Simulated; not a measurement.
Run report: AlRu, geometry relaxation (part 2 of 2)

The same run, continued: AlRu (Pm-3m, 2 atoms in the cell); DFT PBE, scalar-relativistic, plane waves, PAW, no spin polarisation; cutoff 420 eV, 14×14×14 k-mesh, Fermi–Dirac smearing of 0.15 eV. The structure derives from an entry of the Crystallography Open Database. It belongs to a series of runs on one base structure; here: relaxed at 15 GPa.

Geometry of the input (Å; fractional positions):
```
2.9697  0.0000  0.0000
0.0000  2.9697  0.0000
0.0000  0.0000  2.9697
Al 0.0000  0.0000  0.0000
Ru 0.5000  0.5000  0.5000
```

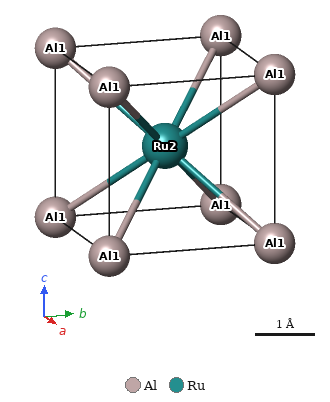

Figure 1. The geometry at step 1 of the log (ball-and-stick view of the cell of the calculation, seen slightly off an axis; atoms are numbered from 1 in the order of the input).

What the program printed, continued
```
SCF iter   1: F=—  HF=-6417.426369 eV  |F-HF|=—  |Δ(HF+E_count)|=         —  Δρ=4.25e-3  dr2=6.06e-3  ethr=3.88e-5  ⟨swp⟩=1.0  Hψ=10249  notcnv=0
preconditioner: auto → none  [metal: Δε(μ)=0.023 eV  Ē_g=9.395 eV  σ=0.150 eV  W_gap=0.04  n_scr=6 (ndim 8)  ℏωp=24.5 eV  f_vac=0.000  D(μ)=1.47/eV (n_scr^D=18)]
SCF iter   2: F=—  HF=-6417.424945 eV  |F-HF|=—  |Δ(HF+E_count)|=   1.42e-3  Δρ=1.50e-3  dr2=5.96e-4  ethr=3.19e-5  ⟨swp⟩=2.0  Hψ=2246  notcnv=0
SCF iter   3: F=—  HF=-6417.424751 eV  |F-HF|=—  |Δ(HF+E_count)|=   1.94e-4  Δρ=2.73e-4  dr2=1.89e-5  ethr=3.14e-6  ⟨swp⟩=2.0  Hψ=2575  notcnv=0
SCF iter   4: F=—  HF=-6417.424761 eV  |F-HF|=—  |Δ(HF+E_count)|=   1.05e-5  Δρ=3.19e-5  dr2=7.86e-8  ethr=9.97e-8  ⟨swp⟩=2.4  Hψ=2388  notcnv=0
iter 5 did not close the SCF: its close was put off for the readings that it lacked (scf_convergence_deferred on its scf_iter line)
SCF iter   5: F=-6417.424761 eV  HF=-6417.424761 eV  |F-HF|=4.52e-9  |Δ(HF+E_count)|=   8.32e-8  Δρ=3.91e-6  dr2=5.24e-9  ethr=4.13e-10  ⟨swp⟩=2.2  Hψ=2507  notcnv=0
SCF iter   6: F=-6417.424761 eV  HF=-6417.424761 eV  |F-HF|=2.16e-10  |Δ(HF+E_count)|=  8.42e-10  Δρ=9.44e-7  dr2=2.59e-10  ethr=2.76e-11  ⟨swp⟩=4.3  Hψ=8487  notcnv=0
the search or the solves at the SCF's close seem to have found levels that the self-consistency loop had missed (the run counts 2). By its estimate they hold under 1e-12 electrons; where the run keeps them, the occupations were computed again with them
SCF 2 converged in 6 iterations: F = -6417.424761 eV  dr2 = 2.59e-10
  greatest PAW one-centre occupation: 0.999 electrons in one spin orbital (limit 2), on the Ru atom at site 1 (counted from 0), in its partial waves of l = 0
relax step   2: F+E_penalty+E_count = -6417.42476143 eV  Δ(F+E_penalty+E_count) = +7.672e-2 eV  max|allowed force component| = 4.832e-30 eV/Å  Δτ_max = 0.0000 Å  P = +17.694 GPa  Ω = 25.216 Å³  energy of the carried Pulay correction = +4.372e-4 eV  (6 SCF iters, dr2 threshold 2.00e-7 eV, accepted)
Crystal: 2 atoms, lattice volume = 25.479 Å³
iter 1 solved again at ethr=2.29e-6 eV; its pass at ethr=3.10e-3 eV (dr2=4.35e-4 eV) is discarded
SCF iter   1: F=—  HF=-6417.451517 eV  |F-HF|=—  |Δ(HF+E_count)|=         —  Δρ=1.15e-3  dr2=4.53e-4  ethr=2.29e-6  ⟨swp⟩=2.2  Hψ=10036  notcnv=0
preconditioner: auto → none  [metal: Δε(μ)=0.028 eV  Ē_g=9.321 eV  σ=0.150 eV  W_gap=0.05  n_scr=6 (ndim 8)  ℏωp=24.4 eV  f_vac=0.000  D(μ)=1.49/eV (n_scr^D=18)]
SCF iter   2: F=—  HF=-6417.451412 eV  |F-HF|=—  |Δ(HF+E_count)|=   1.04e-4  Δρ=4.08e-4  dr2=4.48e-5  ethr=2.29e-6  ⟨swp⟩=2.0  Hψ=2144  notcnv=0
SCF iter   3: F=—  HF=-6417.451393 eV  |F-HF|=—  |Δ(HF+E_count)|=   1.92e-5  Δρ=8.03e-5  dr2=1.83e-6  ethr=2.36e-7  ⟨swp⟩=1.7  Hψ=2003  notcnv=0
iter 4 did not close the SCF: its close was put off for the readings that it lacked (scf_convergence_deferred on its scf_iter line)
SCF iter   4: F=-6417.451393 eV  HF=-6417.451393 eV  |F-HF|=5.47e-9  |Δ(HF+E_count)|=   4.16e-7  Δρ=9.03e-6  dr2=4.71e-9  ethr=9.63e-9  ⟨swp⟩=2.3  Hψ=2219  notcnv=0
iter 5 did not close the SCF: its close was put off for the readings that it lacked (scf_convergence_deferred on its scf_iter line)
SCF iter   5: F=-6417.451393 eV  HF=-6417.451393 eV  |F-HF|=4.38e-10  |Δ(HF+E_count)|=   5.57e-9  Δρ=1.65e-6  dr2=4.96e-10  ethr=2.48e-11  ⟨swp⟩=2.1  Hψ=2695  notcnv=0
SCF iter   6: F=-6417.451393 eV  HF=-6417.451393 eV  |F-HF|=5.46e-12  |Δ(HF+E_count)|=  1.06e-10  Δρ=3.60e-7  dr2=9.23e-12  ethr=2.61e-12  ⟨swp⟩=4.1  Hψ=7608  notcnv=0
SCF 3 converged in 6 iterations: F = -6417.451393 eV  dr2 = 9.23e-12
relax step   3: F+E_penalty+E_count = -6417.45139287 eV  Δ(F+E_penalty+E_count) = -2.663e-2 eV  max|allowed force component| = 3.049e-30 eV/Å  Δτ_max = 0.0000 Å  P = +14.885 GPa  Ω = 25.479 Å³  energy of the carried Pulay correction = +3.174e-4 eV  (6 SCF iters, dr2 threshold 2.00e-7 eV, accepted)
Crystal: 2 atoms, lattice volume = 25.468 Å³
iter 1 solved again at ethr=5.40e-9 eV; its pass at ethr=3.10e-3 eV (dr2=1.03e-6 eV) is discarded
SCF iter   1: F=—  HF=-6417.450380 eV  |F-HF|=—  |Δ(HF+E_count)|=         —  Δρ=5.38e-5  dr2=1.02e-6  ethr=5.40e-9  ⟨swp⟩=2.2  Hψ=9231  notcnv=0
SCF iter   2: F=—  HF=-6417.450378 eV  |F-HF|=—  |Δ(HF+E_count)|=   2.29e-6  Δρ=1.46e-5  dr2=4.37e-8  ethr=5.39e-9  ⟨swp⟩=2.0  Hψ=2183  notcnv=0
iter 3 did not close the SCF: its close was put off for the readings that it lacked (scf_convergence_deferred on its scf_iter line)
SCF iter   3: F=-6417.450378 eV  HF=-6417.450378 eV  |F-HF|=3.39e-9  |Δ(HF+E_count)|=   1.44e-8  Δρ=4.45e-6  dr2=4.53e-9  ethr=2.30e-10  ⟨swp⟩=1.5  Hψ=1882  notcnv=0
iter 4 did not close the SCF: its close was put off for the readings that it lacked (scf_convergence_deferred on its scf_iter line)
SCF iter   4: F=-6417.450378 eV  HF=-6417.450378 eV  |F-HF|=3.64e-12  |Δ(HF+E_count)|=   1.14e-9  Δρ=3.72e-7  dr2=1.49e-11  ethr=2.38e-11  ⟨swp⟩=2.3  Hψ=2197  notcnv=0
iter 5 did not close the SCF: its close was put off for the readings that it lacked (scf_convergence_deferred on its scf_iter line)
SCF iter   5: F=-6417.450378 eV  HF=-6417.450378 eV  |F-HF|=1.82e-12  |Δ(HF+E_count)|=  1.09e-11  Δρ=7.00e-8  dr2=4.85e-13  ethr=1.00e-12  ⟨swp⟩=1.0  Hψ=1681  notcnv=0
iter 6 did not close the SCF: its close was put off for the readings that it lacked (scf_convergence_deferred on its scf_iter line)
SCF iter   6: F=-6417.450378 eV  HF=-6417.450378 eV  |F-HF|=3.64e-12  |Δ(HF+E_count)|=  1.82e-12  Δρ=2.80e-9  dr2=5.22e-16  ethr=1.00e-12  ⟨swp⟩=1.0  Hψ=1680  notcnv=0
SCF iter   7: F=-6417.450378 eV  HF=-6417.450378 eV  |F-HF|=1.82e-12  |Δ(HF+E_count)|=  1.82e-12  Δρ=1.11e-9  dr2=2.65e-16  ethr=1.00e-12  ⟨swp⟩=2.4  Hψ=5083  notcnv=0
SCF 4 converged in 7 iterations: F = -6417.450378 eV  dr2 = 2.65e-16
relax step   4: F+E_penalty+E_count = -6417.45037812 eV  Δ(F+E_penalty+E_count) = +1.015e-3 eV  max|allowed force component| = 4.750e-30 eV/Å  Δτ_max = 0.0000 Å  P = +14.998 GPa  Ω = 25.468 Å³  energy of the carried Pulay correction = +3.224e-4 eV  (7 SCF iters, accepted)
Initial wavefunctions: pseudopotential atomic-orbital guess (no wavefunctions were taken with the density)
iter 1 solved again at ethr=8.49e-9 eV; its pass at ethr=3.10e-3 eV (dr2=1.61e-6 eV) is discarded
SCF iter   1: F=—  HF=-6417.450056 eV  |F-HF|=—  |Δ(HF+E_count)|=         —  Δρ=6.96e-5  dr2=1.94e-7  ethr=8.49e-9  ⟨swp⟩=3.0  Hψ=13381  notcnv=0
preconditioner: auto → none  [metal: Δε(μ)=0.028 eV  Ē_g=9.322 eV  σ=0.150 eV  W_gap=0.05  n_scr=6 (ndim 8)  ℏωp=24.4 eV  f_vac=0.000  D(μ)=1.49/eV (n_scr^D=18)]
SCF iter   2: F=—  HF=-6417.450054 eV  |F-HF|=—  |Δ(HF+E_count)|=   2.52e-6  Δρ=3.15e-5  dr2=3.66e-8  ethr=1.02e-9  ⟨swp⟩=2.8  Hψ=3066  notcnv=0
SCF iter   3: F=—  HF=-6417.450054 eV  |F-HF|=—  |Δ(HF+E_count)|=   3.14e-8  Δρ=4.82e-6  dr2=1.79e-9  ethr=1.92e-10  ⟨swp⟩=2.2  Hψ=2798  notcnv=0
SCF iter   4: F=—  HF=-6417.450054 eV  |F-HF|=—  |Δ(HF+E_count)|=  9.41e-10  Δρ=1.05e-6  dr2=6.72e-11  ethr=9.40e-12  ⟨swp⟩=2.5  Hψ=2220  notcnv=0
SCF iter   5: F=—  HF=-6417.450054 eV  |F-HF|=—  |Δ(HF+E_count)|=  8.19e-11  Δρ=2.54e-7  dr2=1.04e-11  ethr=1.00e-12  ⟨swp⟩=1.4  Hψ=2074  notcnv=0
SCF iter   6: F=-6417.450054 eV  HF=-6417.450054 eV  |F-HF|=0.00e0  |Δ(HF+E_count)|=  3.64e-12  Δρ=8.78e-9  dr2=1.20e-14  ethr=1.00e-12  ⟨swp⟩=5.0  Hψ=6201  notcnv=0
SCF 5 converged in 6 iterations: F = -6417.450054 eV  dr2 = 1.20e-14
relax step   5: F+E_penalty+E_count = -6417.45005355 eV  Δ(F+E_penalty+E_count) = +3.246e-4 eV  max|allowed force component| = 3.764e-30 eV/Å  Δτ_max = 0.0000 Å  P = +14.998 GPa  Ω = 25.468 Å³  stress off target by 1.74e-3 GPa  SCF on the basis re-selected at this cell (its energy is not comparable with the rows above)  (6 SCF iters)
basis re-selected at this cell: Δ(F+E_penalty+E_count) = +3.246e-4 eV, ΔP = +0.000 GPa vs the last step (what re-selecting the basis moved, of the pressure what is left beyond the Pulay correction that the steps carried, after the strain that the cell walked since its last selection, with what the two solves' SCF thresholds leave and, on support functions, any second-order correction that the steps lacked; it is no measure of the basis error at this ecutwfc). This SCF's stress stands 1.74e-3 GPa from its target on what of the cell is left free (relax.cell.stress_tol is 2.00e-2 GPa) and its largest allowed force component is 3.76e-30 eV/Å (relax.f_tol is 1.00e-3 eV/Å): within both
SCF converged after 6 iterations
Free energy (F): -6417.450054 eV
Harris-Foulkes:  -6417.450054 eV  (|F-HF|=0.00e0)
Internal energy: -6417.341896 eV  (E = F + TS)
E sigma→0 (E₀):  -6417.395975 eV
Entropy (-TS):   -0.108157 eV (-54.079 meV/atom)
Fermi energy:    17.147259 eV
--- Per-component energies (eV) ---
  E_band       = -102.595457
  E_kinetic    = 546.210682
  E_local      = -1750.364882  (includes V_loc(G=0)·N_el)
  E_nonlocal   = 355.099409
  E_hartree    = 622.948404
  E_xc         = -233.361726
  E_vxc        = -272.233288  (∫ρ·V_xc dr)
  E_paw        = -3929.525249  (= ΣΔE_a)
  E_vpaw       = -227.203987  (= ΣTr[D̂ρ^β])
  E_aug_tail   = -0.000193  (compensation charges beyond the density's cutoff)
  E_ewald      = -2028.348342
  E_smearing   = -0.108157  (= −TS)
  E_closure    = -0.000000  (closes the sum)
  Σ components = -6417.450054   (vs F -6417.450054, Δ=0.00e0)
--- Forces (eV/Å), atoms counted from 1 ---
  atom   1  Al    -0.00000000     0.00000000    -0.00000000
  atom   2  Ru    -0.00000000    -0.00000000    -0.00000000
  max |Σ_I F_I| component: 7.20e-30 eV/Å
--- Stress (GPa, compression-positive) ---
       14.998265       0.000000      -0.000000
        0.000000      14.998265      -0.000000
       -0.000000      -0.000000      14.998265
  P = ⅓ Tr σ = 14.9983 GPa (149.983 kbar)
--- Band table (eV; the first three rows and the last of 120) ---
  k-point 0: bands = ["-54.6988", "-24.6465", "-24.6465", "-24.6465", "7.1607", "13.2681", "13.2681", "17.3101", "17.3101", "17.3101", "23.4454", "23.4454", "23.4454", "28.3430"]
  k-point 1: bands = ["-54.6979", "-24.6592", "-24.6454", "-24.6454", "7.2630", "13.3050", "13.3080", "17.1775", "17.1775", "17.3234", "22.9562", "23.6524", "23.6524", "28.0933"]
  k-point 2: bands = ["-54.6951", "-24.6947", "-24.6425", "-24.6425", "7.5646", "13.3996", "13.4112", "16.8399", "16.8399", "17.3607", "21.9178", "24.2122", "24.2122", "27.4492"]
  k-point 119: bands = ["-54.6407", "-24.8385", "-24.8385", "-24.8385", "12.1967", "12.1967", "12.1967", "18.8825", "18.8825", "20.0099", "21.3714", "21.3714", "21.3714", "26.1294"]
--- Relaxed structure (4 steps of the walk, 4 accepted, 1 SCFs on fresh bases) ---
  F+E_penalty+E_count = -6417.45005355 eV   max|allowed force component| = 3.764e-30 eV/Å   (the final SCF, on the basis selected at the relaxed cell)
  cell:  # Å, volume = 25.4681 Å³
    - [2.942154798941252, 7.222237291452134e-34, 0.0]
    - [7.222237291452134e-34, 2.942154798941252, 0.0]
    - [-5.135813185032629e-34, 0.0, 2.942154798941252]
  atoms:
    - { symbol: Al, position: [-4.0533001260507856e-36, -6.7555002100846435e-37, -3.377750105041937e-37] }
    - { symbol: Ru, position: [0.5, 0.5, 0.5] }
```

Trajectory as extended XYZ (Å, eV, eV/Å), 5 frames, from step=1 to step=5
```
2
Lattice="2.9697 0.0000 0.0000 0.0000 2.9697 0.0000 0.0000 0.0000 2.9697" Properties=species:S:1:pos:R:3:forces:R:3 step=1 energy=-6417.50148 pressure_GPa=8.00
Al    0.0000    0.0000    0.0000    0.0000   0.0000   0.0000
Ru    1.4848    1.4848    1.4848    0.0000   0.0000   0.0000
2
Lattice="2.9324 0.0000 0.0000 0.0000 2.9324 0.0000 0.0000 0.0000 2.9324" Properties=species:S:1:pos:R:3:forces:R:3 step=2 energy=-6417.42476 pressure_GPa=17.69
Al    0.0000    0.0000    0.0000    0.0000   0.0000   0.0000
Ru    1.4662    1.4662    1.4662    0.0000   0.0000   0.0000
2
Lattice="2.9426 0.0000 0.0000 0.0000 2.9426 0.0000 0.0000 0.0000 2.9426" Properties=species:S:1:pos:R:3:forces:R:3 step=3 energy=-6417.45139 pressure_GPa=14.88
Al    0.0000    0.0000    0.0000    0.0000   0.0000   0.0000
Ru    1.4713    1.4713    1.4713    0.0000   0.0000   0.0000
2
Lattice="2.9422 0.0000 0.0000 0.0000 2.9422 0.0000 0.0000 0.0000 2.9422" Properties=species:S:1:pos:R:3:forces:R:3 step=4 energy=-6417.45038 pressure_GPa=15.00
Al    0.0000    0.0000    0.0000    0.0000   0.0000   0.0000
Ru    1.4711    1.4711    1.4711    0.0000   0.0000   0.0000
2
Lattice="2.9422 0.0000 0.0000 0.0000 2.9422 0.0000 0.0000 0.0000 2.9422" Properties=species:S:1:pos:R:3:forces:R:3 step=5 energy=-6417.45005 pressure_GPa=15.00
Al    0.0000    0.0000    0.0000    0.0000   0.0000   0.0000
Ru    1.4711    1.4711    1.4711    0.0000   0.0000   0.0000
```

Summary

- outcome: converged
- space group (tolerance 0.01 Å): Pm-3m (221)
- electrons treated: 19
- free energy: −6417.4501 eV
- Fermi energy: 17.147 eV
- gap on the k-point mesh: none (metallic)
- pressure: 15.00 GPa
- final volume: 25.47 Å³
- largest force (length of the vector) at the end: under 0.001 eV/Å
- final cell: a = 2.942 Å, b = 2.942 Å, c = 2.942 Å, α = 90.00°, β = 90.00°, γ = 90.00°
- hardware: 1 thread of AMD EPYC (Zen 3), 32 GiB of memory available, shared host
- wall time: 12 s
- peak memory: 0.4 GiB

Remarks

Results are sensitive to the k-point mesh. The cell was relaxed to the target pressure of the input; what is minimised is then the enthalpy E + pV.
